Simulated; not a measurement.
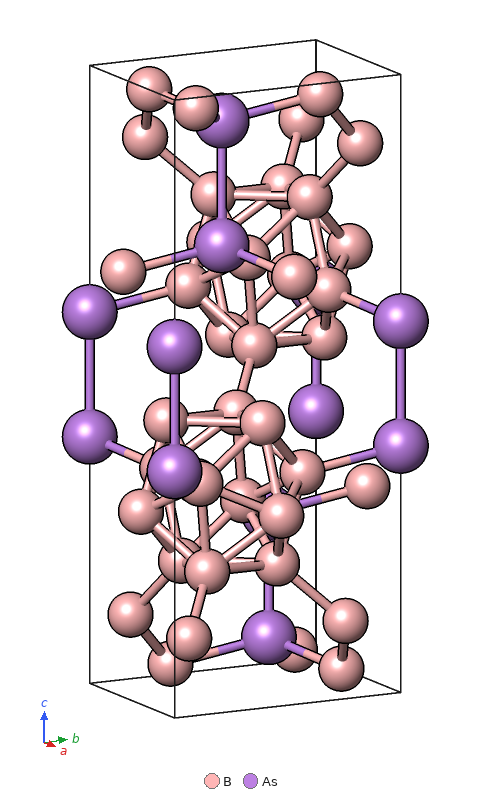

The image is a ball-and-stick drawing of a crystal, viewed slightly off an axis. The conventional unit cell is outlined; an atom on or near a face, edge or corner is repeated at each equivalent position.

The box has a = 6.078 Å, b = 6.078 Å, c = 11.749 Å, α = 90.00°, β = 90.00°, γ = 120.00°.

The composition is B6As.

Which of the Bravais lattices applies?

Answer. Rhombohedral (trigonal R) lattice; the crystal system is trigonal.

Describe the environment of the As atoms.

Answer. Three B and one As in a distorted tetrahedral arrangement (about 2.0 Å to B, 2.4 Å to As).

What extended units do the bonds make?

Answer. The bonds build a three-dimensional framework.

It goes back to a structure listed in the Materials Project. Earlier steps of the study, as a rule a relaxation of our own, may have changed the cell and positions, so they can lie some per cent off the listed ones. It was run through an electronic-structure code as a DFT input.

Run time: the LDA phonon run behind this took 29 min of wall time on 4 threads of AMD EPYC (Zen 3), with a peak memory of 2.8 GiB. The host was shared, so the time is rough. The program was a development build.
